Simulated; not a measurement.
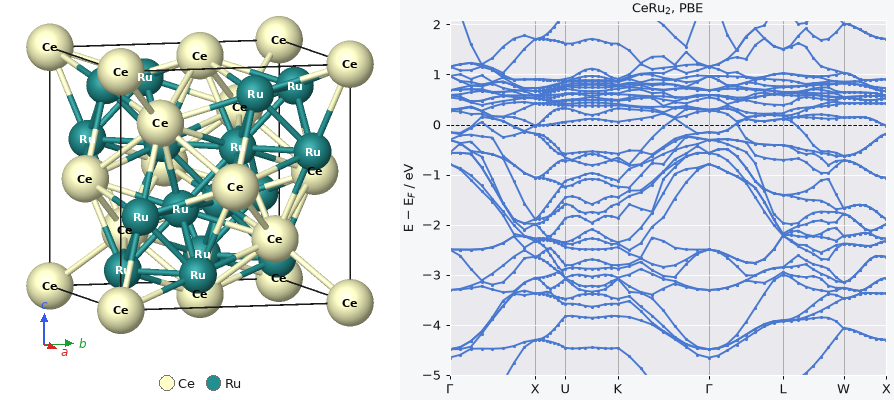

Band structure of CeRu₂, space group Fd-3m (No. 227), 6 atoms in the cell, beside the structure. Level of theory: DFT, PBE, PAW with the program's default frozen-core files, scalar-relativistic, spin-polarised, 7×7×7 k mesh, Fermi-Dirac smearing of 0.05 eV. Energies are counted from the Fermi level. The path runs straight from each named point to the next.

A metal: bands cross the Fermi level along this path. The last band that the electron count would fill rises to 0.15 eV above the Fermi level between Γ and X, leaving holes there, and the next band dips to 0.13 eV below it between Γ and X, holding electrons: an overlap of 0.28 eV. At Γ the nearest levels lie 0.15 eV below and 0.28 eV above the Fermi level. 12 bands within 1.5 eV of the Fermi level are narrower than 0.3 eV along the path; they lie between 0.1 and 1.2 eV and signal localised states.

The run may have settled in a state above the lowest, so this need not be the ground state. Some starting moments didn't survive the run.

The run behind this (6 atoms in its input) took 24 s of wall time on 2 threads (processor not recorded). The program was a development build.
